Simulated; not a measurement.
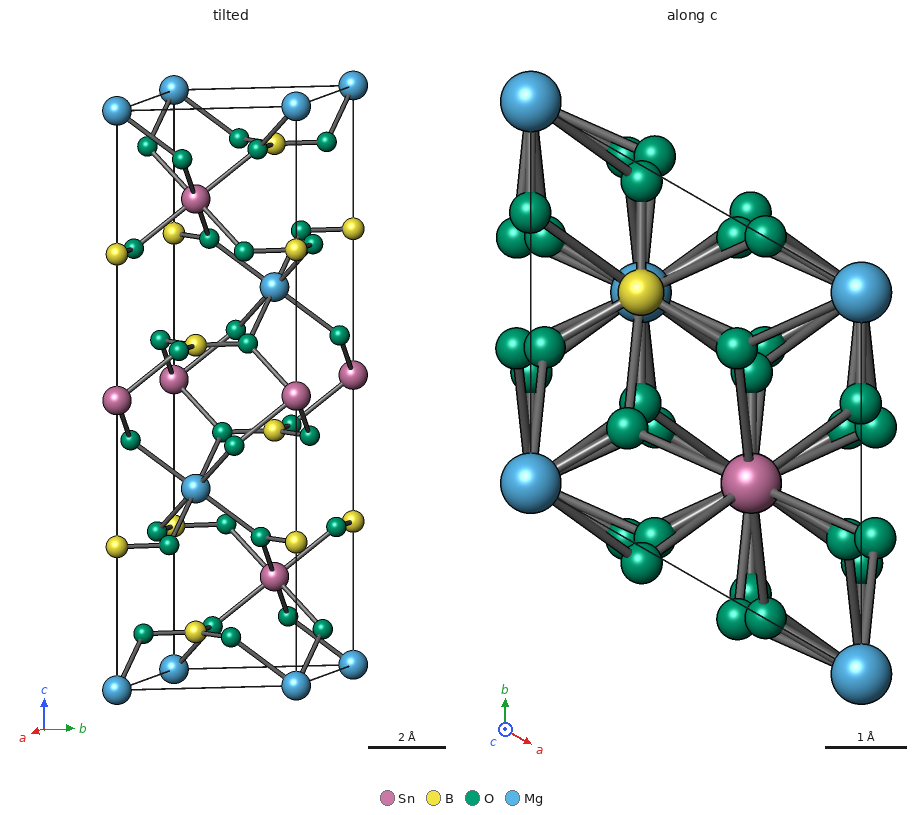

The figure gives a ball-and-stick picture of the atoms, viewed slightly off an axis and along the c axis. The edges of the conventional unit cell are marked. Cell: a = 4.76 Å, b = 4.76 Å, c = 15.18 Å, α = 90.00°, β = 90.00°, γ = 120.00°.

Starting structure: a structure as deposited in the Crystallography Open Database, scaled to 98.6 % of the listed volume. It is drawn as it came out of a relaxation with DFT, PAW plane waves, PBE.

In words:

Answer. The structure is one of MgSnB$_{2}$O$_{6}$. The structure has R-3 (No. 148) symmetry and a rhombohedral (trigonal R) lattice. It has 30 atoms to the cell (3 Mg, 3 Sn, 6 B, 18 O). Sn sits among six O in an octahedral arrangement at about 2.1 Å. The B atoms are each bonded to three O in a trigonal planar arrangement at about 1.4 Å. The neighbours of O is one Sn, one B and one Mg in a distorted trigonal planar arrangement (about 2.1 Å to Sn, 1.4 Å to B, 2.1 Å to Mg). Around each Mg lie six O in an octahedral arrangement at about 2.1 Å. The bonds build a three-dimensional framework.

Method used: DFT, PAW plane waves, PBE. It ran with wavefunction cutoff 420 eV, k-points about 0.35 Å⁻¹ apart, Fermi-Dirac smearing of 0.013 eV, no spin polarisation.

Does it come out as a metal, or with a gap?

Answer. An insulator at this level, with a gap of 3.62 eV on the k-mesh.

What charge does Bader's analysis assign to each element?

Answer. Mg +1.76 e; Sn +2.49 e; B +2.35 e; O -1.49 e.

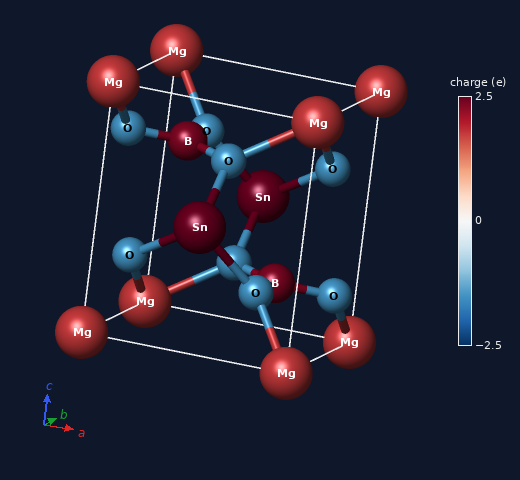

The atoms coloured by those charges. The run's cell of 10 atoms is drawn, so axes and origin can differ from the first picture.

Can this geometry be taken as optimised?

Answer. Yes. All forces vanish to within 0.01 eV/Å. The pressure is 0.0 GPa, close to zero.

The run behind this (10 atoms in its input) needed 48 s of wall time on 2 threads of Intel Xeon 6975P-C (Granite Rapids). Launch command: `dft run input.yaml --threads 2 --pin off --max-ram 3584MiB --backend cpu --events-out ev --progress --plain --runs-dir out`. The host was shared, so the time is rough. The program was a development build.
